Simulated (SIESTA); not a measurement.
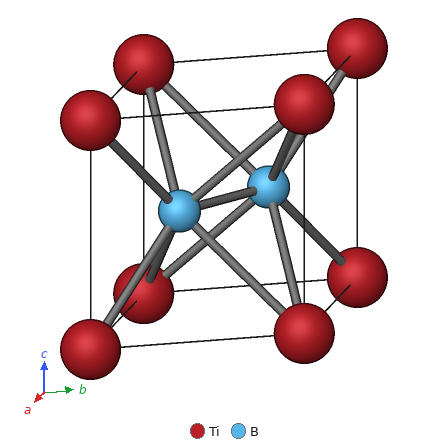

System: TiB₂, space group P6/mmm (No. 191). The picture shows the conventional cell.

Starting cell:
```xyz
3
Lattice="3.0292 0.0000 0.0000 -1.5146 2.6234 0.0000 0.0000 0.0000 3.2284" Properties=species:S:1:pos:R:3 pbc="T T T"
Ti    0.0000    0.0000    0.0000
B     1.5146    0.8745    1.6142
B     0.0000    1.7489    1.6142
```

Method: DFT in numerical atomic orbitals with pseudopotentials, no spin polarisation; energies at scaled volumes of the given cell, shape and fractions fixed, counted from the fit's minimum, third-order Birch-Murnaghan fit (SIESTA 5.4.2). Level: PBEsol.

```csv
setting,value
k mesh,10×10×8
occupations,Fermi–Dirac
smearing width,0.05 eV
potentials,"PseudoDojo 0.4 standard, converted to PSML, two zetas on semicore shells"
program settings,"basis DZP, mesh cutoff 800 Ry"
```

Predict the energy and pressure against volume. The volume takes the values 8.0386, 8.2096, 8.3807, 8.5517, 8.7227, 8.8938, 9.0648 Å³/atom.

A third-order Birch–Murnaghan fit gives V0 = 8.48 Å³/atom, B0 = 258 GPa and B′ = 3.6. The energy is 19.98 meV/atom at volume 8.0386 Å³/atom and 29.30 meV/atom at 9.0648 Å³/atom; the lowest computed point is at volume 8.5517 Å³/atom (0.48 meV/atom), in a single well. The pressure falls from 15.10 GPa at volume 8.0386 Å³/atom to −15.23 GPa at 9.0648 Å³/atom, and changes sign near 8.48 Å³/atom.

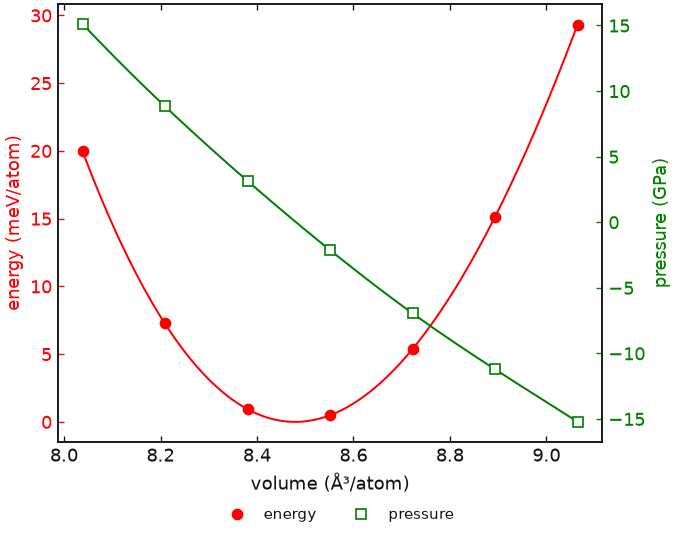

Note: mulliken charges mean little with such far-reaching orbitals; the atomic fractions, and in a volume scan the shape, are frozen while scaling, which makes layered, chain and framework solids too stiff.

The PBEsol equation of state behind this (3 atoms in its input) took 20 min of wall time on one thread of Arm Neoverse V2. The host was shared, so the time is rough.
